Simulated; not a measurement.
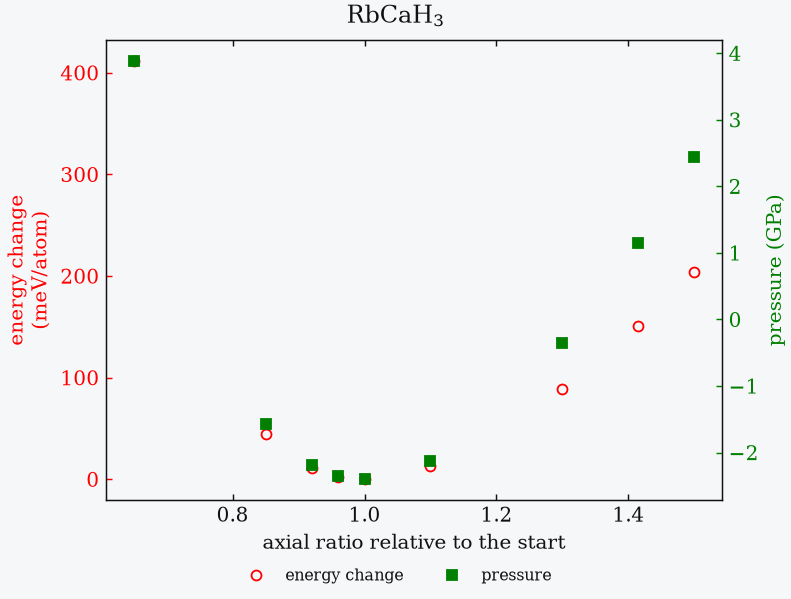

The figure shows the energy change and pressure against relative axial ratio for RbCaH₃, space group Pm-3m (No. 221).

Structure:
```yaml
crystal:
  lattice:
    - [4.54700, 0.00000, 0.00000]
    - [0.00000, 4.54700, 0.00000]
    - [0.00000, 0.00000, 4.54700]
  atoms:
    - { symbol: Rb, position: [0.00000, 0.00000, 0.00000] }
    - { symbol: Ca, position: [0.50000, 0.50000, 0.50000] }
    - { symbol: H, position: [0.00000, 0.50000, 0.50000] }
    - { symbol: H, position: [0.50000, 0.00000, 0.50000] }
    - { symbol: H, position: [0.50000, 0.50000, 0.00000] }
```

Calculation: deformation of a crystal at fixed volume, lengths along the axis scaled against those across it, fractional coordinates fixed, by plane-wave density functional theory with PAW datasets, free energies less that of the undisturbed cell, pressure positive in compression; scalar-relativistic. Level: LDA, no spin polarisation.

```tsv
setting	value
wave cutoff	420 eV
k mesh	6×6×6
occupations	Gaussian
smearing width	0.05 eV
k shift	(0, 0, 0) (mesh steps)
start	as given
path	tetragonal
axis direction	(0, 0, 1) (Cartesian unit vector)
```

The points at relative axial ratio 0.707, 0.780, 1.050 and 1.200 are left out of the plot. What values does the calculation give there?

| axial ratio relative to the start | energy change (meV/atom) | pressure (GPa) |
| --- | --- | --- |
| 0.707 | 243 | 1.534 |
| 0.780 | 113 | −0.440 |
| 1.050 | 3 | −2.330 |
| 1.200 | 45 | −1.403 |

Caveats: reference crystal is not relaxed.

Time and hardware: 13 of the runs behind this (LDA single point; inputs of 5 atoms) took 2.8 to 7.4 s of wall time each (median 5.3 s), on one thread of Arm Neoverse N1. Launch command: `dft run input.yaml --threads 1 --pin off --max-ram 2560MiB --backend cpu --events-out ev --progress --plain --runs-dir out`. The hosts were shared, so the times are rough. The program was a development build.
